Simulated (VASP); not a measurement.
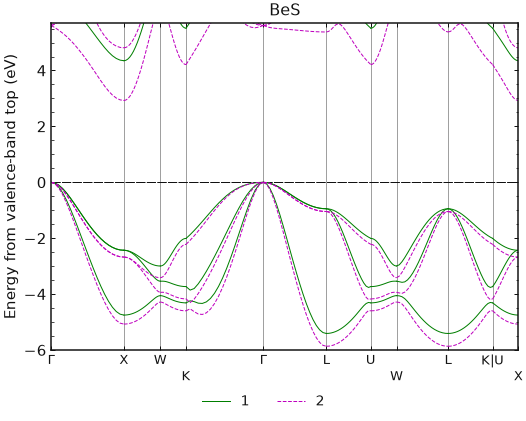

Band structures of zincblende BeS, space group F-43m, 2 atoms in the primitive cell (cubic a = 4.850 Å), by two methods on the same cell. Each is counted from its own valence-band top.

### Which curve is which? The methods: TB-mBJ, PBEsol.

1 is TB-mBJ; 2 is PBEsol. TB-mBJ gives a gap of 4.35 eV along the path and PBEsol gives a gap of 2.93 eV along the path.

Settings. TB-mBJ: VASP PAW PBE potentials, release 64 (S, Be), no spin polarisation, no spin-orbit coupling, 10×10×10 k mesh, 520 eV cutoff, Gaussian smearing of 0.02 eV (VASP 6.6.1). PBEsol: VASP PAW PBE potentials, release 64 (S, Be), no spin polarisation, no spin-orbit coupling, 10×10×10 k mesh, 520 eV cutoff, Gaussian smearing of 0.02 eV (VASP).

The PAW data sets were made with another functional. LDA, GGA and most meta-GGA functionals understate gaps. TB-mBJ: this is a model potential built to give gaps, with no total energy.

Wall-clock times with 2 atoms in the input: PBEsol band structure, 28 s; TB-mBJ band structure, 74 s. They ran on one MPI rank of Intel Xeon Platinum 8559C (Emerald Rapids). Launch command: `mpirun -np 1 vasp_std > vasp.out`. This isn't a like-for-like benchmark. The hosts were shared, so the times are rough.
